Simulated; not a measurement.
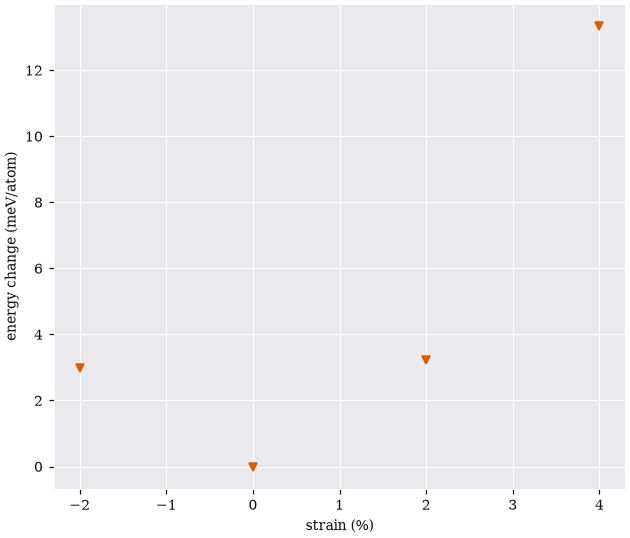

The plot gives the computed energy change against strain for Zr₃O, space group P6_322 (No. 182).

Starting cell:
```yaml
crystal:
  lattice:
    - [5.58360, 0.00000, 0.00000]
    - [-2.79180, 4.83554, 0.00000]
    - [0.00000, 0.00000, 5.15601]
  atoms:
    - { symbol: Zr, position: [0.00000, 0.66057, 0.50000] }
    - { symbol: Zr, position: [0.00000, 0.33943, 0.00000] }
    - { symbol: Zr, position: [0.66057, 0.66057, 0.00000] }
    - { symbol: Zr, position: [0.66057, 0.00000, 0.50000] }
    - { symbol: Zr, position: [0.33943, 0.33943, 0.50000] }
    - { symbol: Zr, position: [0.33943, 0.00000, 0.00000] }
    - { symbol: O, position: [0.66667, 0.33333, 0.75000] }
    - { symbol: O, position: [0.33333, 0.66667, 0.25000] }
```

Calculation: energy, stress and cell of a relaxed crystal along a series of strains, atoms and what the cell freedom names relaxed within the symmetry; stress is positive in compression; plane waves with PAW datasets, Γ-centred k mesh; energies extrapolated to zero smearing. Level: PBEsol, no spin polarisation.

wave cutoff 420 eV; k mesh 6×6×8; occupations Gaussian; smearing width 0.1 eV; strain kind uniaxial along a; cell freedom lengths b and c free, angles held.

From this curve and the settings, what does the calculation give for the volume change, c/a and stress xx at the same points?

The volume change rises from −0.61 % at strain −2 % to 1.71 % at 4 %. The c/a falls from 0.9467 at strain −2 % to 0.8803 at 4 %. The stress xx falls from 2.69 GPa at strain −2 % to −6.27 GPa at 4 %, and changes sign near 0 %.

| strain (%) | volume change (%) | c/a | stress xx (GPa) |
| --- | --- | --- | --- |
| −2 | −0.61 | 0.9467 | 2.69 |
| 0 | 0.00 | 0.9234 | 0.00 |
| 2 | 0.80 | 0.9012 | −3.11 |
| 4 | 1.71 | 0.8803 | −6.27 |

Wall time of the runs with 8 atoms in the input: PBEsol single point, 19 s; PBEsol cell relaxation (3 runs), 5.6 to 6.8 min each. They ran on 2 threads of AMD EPYC 7R43 (Zen 3). Launch command: `dft run input.yaml --threads 2 --pin off --max-ram 5120MiB --backend cpu --events-out ev --progress --plain --runs-dir out`. Each time covers all that its run computed. The hosts were shared, and the program was a development build.
